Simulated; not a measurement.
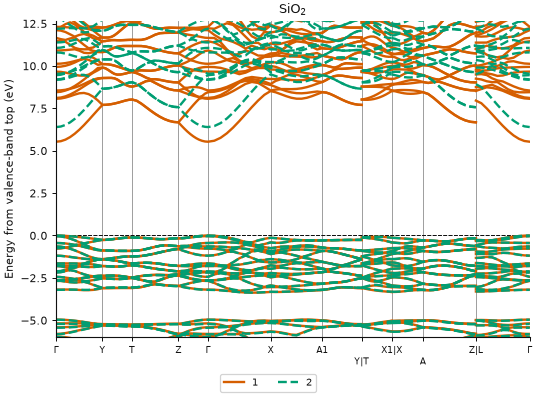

Band structures of SiO$_{2}$, space group Fddd (No. 70), 12 atoms in the primitive cell (a = 8.74 Å, b = 7.73 Å, c = 5.27 Å, α = 82.15°, β = 61.16°, γ = 36.69°), by two methods on the same cell. Each is counted from its own valence-band top.

Which curve is which? The methods: LDA, r2SCAN.

1 is LDA; 2 is r2SCAN. LDA gives a gap of 5.53 eV along the path and r2SCAN gives a gap of 6.39 eV along the path.

Settings. LDA: built-in PAW, no spin polarisation, no spin-orbit coupling, 7×7×7 k mesh, 420 eV cutoff, Fermi-Dirac smearing of 0.05 eV. r2SCAN: built-in PAW, no spin polarisation, no spin-orbit coupling, 7×7×7 k mesh, 500 eV cutoff, Fermi-Dirac smearing of 0.05 eV.

In reduced coordinates of the cell that was run, Y is (0.5, 0, 0.5), T is (1, 0.5, 0.5), Z is (0.5, 0.5, 0), X is (0, 0.338, 0.338), A1 is (0.5, 0.213, 0.713), X1 is (1, 0.662, 0.662), A is (0.5, 0.787, 0.287) and L is (0.5, 0.5, 0.5). The PAW data sets were made with another functional. LDA, GGA and most meta-GGA functionals understate gaps. The usual form of SiO2 is α-quartz.

Wall time of the runs with 12 atoms in the input: r2SCAN band structure, 42 s on 4 threads of Arm Neoverse V2; LDA band structure, 44 s on 4 threads of Intel Xeon at 2.5 GHz (Skylake/Cascade Lake). This isn't a like-for-like benchmark. The hosts were shared with other jobs. The program was a development build.
